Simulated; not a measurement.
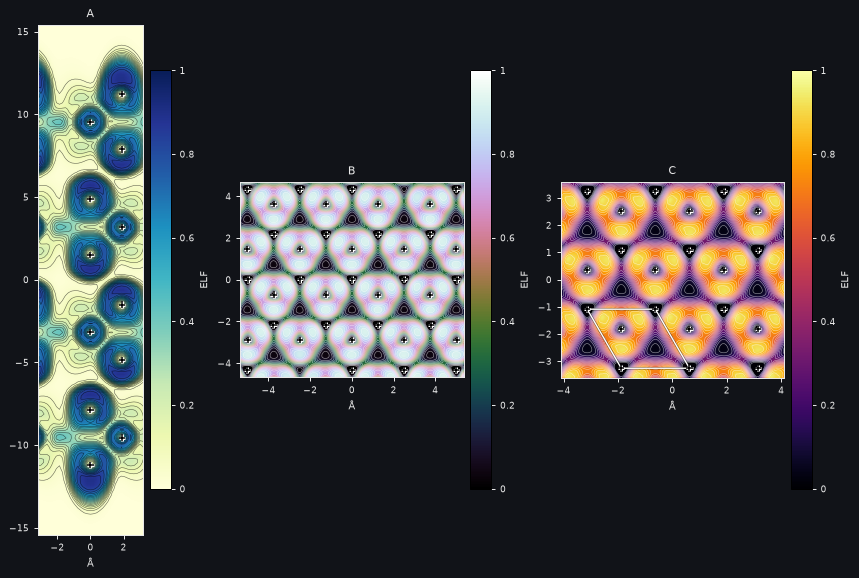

The ELF of 3 systems, each on a plane through atoms (crosses mark nuclei in the plane).

The calculation used an electronic-structure code, DFT PBE+D3(BJ), scalar-relativistic, plane waves, PAW.

System 1: LiB16N16 (cell charge +1, with a compensating background) (cell with a defect), the (111) plane of the calculation cell. 

```
B N Li
1.0
    -5.01223    2.89381    3.29488
     0.00000   -5.78762    3.29488
     5.01223    2.89381    3.29488
B N Li
16 16 1
Direct
  0.24301 0.74858 0.99877
  0.48345 0.48751 0.98559
  0.74486 0.24757 0.99920
  0.00164 0.75536 0.25637
  0.99728 0.00140 0.00297
  0.22911 0.48692 0.23855
  0.48355 0.23407 0.23926
  0.77752 0.78147 0.53312
  0.75170 0.00625 0.25680
  0.00168 0.50477 0.50704
  0.24312 0.24724 0.50029
  0.50099 0.75571 0.75779
  0.50106 0.00621 0.50741
  0.75168 0.50515 0.75785
  0.99728 0.25133 0.75302
  0.24736 0.00149 0.75311
  0.57752 0.08052 0.33326
  0.84320 0.84730 0.34985
  0.07556 0.58088 0.33251
  0.33023 0.08423 0.58574
  0.32127 0.32544 0.32600
  0.59416 0.84725 0.59889
  0.84325 0.59826 0.59898
  0.07892 0.08302 0.83465
  0.07982 0.33403 0.58545
  0.33015 0.83404 0.83579
  0.57742 0.58153 0.83206
  0.83001 0.08425 0.08596
  0.82998 0.33430 0.83584
  0.07978 0.83378 0.08563
  0.32116 0.57427 0.07695
  0.57067 0.32585 0.07748
  0.56968 0.57683 0.32800
```

System 2: MoSe2 (slab), the (110) plane of the calculation cell, a cut from vacuum to vacuum. Computed without spin polarisation.

System 3: BN, the (001) plane of the conventional cell. Space group R3m; a structure from a database of computed crystals, not necessarily the ambient phase.

```cif
data_structure
_symmetry_space_group_name_H-M 'P 1'
_symmetry_Int_Tables_number 1
_cell_length_a 2.5061
_cell_length_b 2.5061
_cell_length_c 9.8847
_cell_angle_alpha 90.000
_cell_angle_beta 90.000
_cell_angle_gamma 120.000
_cell_volume 53.76
loop_
_atom_site_label
_atom_site_type_symbol
_atom_site_fract_x
_atom_site_fract_y
_atom_site_fract_z
_atom_site_occupancy
B1 B 0.66667 0.33333 0.33303 1
B2 B 0.33333 0.66667 0.66636 1
B3 B 0.00000 0.00000 0.99970 1
N1 N 0.00000 0.00000 0.33274 1
N2 N 0.66667 0.33333 0.66607 1
N3 N 0.33333 0.66667 0.99940 1
```

**Match each panel to its system.**

Panel A is system 2, MoSe2: the plane holds Se and Mo. Mo–Se (2.53 Å): the ELF is about 0.50 at the midpoint. Panel B is system 1, LiB16N16: the plane holds B and N. B–N (1.44 Å): the ELF peaks at about 0.90 between the atoms (a polar covalent bond). Panel C is system 3, BN: the plane holds B and N. B–N (1.45 Å): the ELF peaks at about 0.95 between the atoms, as expected for a polar covalent bond.

Wall times: PBE+D3(BJ) cell relaxation (2 atoms), 17 s on 2 threads of Arm Neoverse V2; PBE+D3(BJ) relaxation (2 runs, 12 to 33 atoms), 14 to 23 s each on 4 threads of Intel Xeon 6975P-C (Granite Rapids). Launch command of the longest: `dft run input.yaml --threads 4 --pin off --max-ram 10240MiB --backend cpu --events-out ev --progress --plain --runs-dir out`. This isn't a like-for-like benchmark. The hosts were shared with other jobs. The program was a development build.
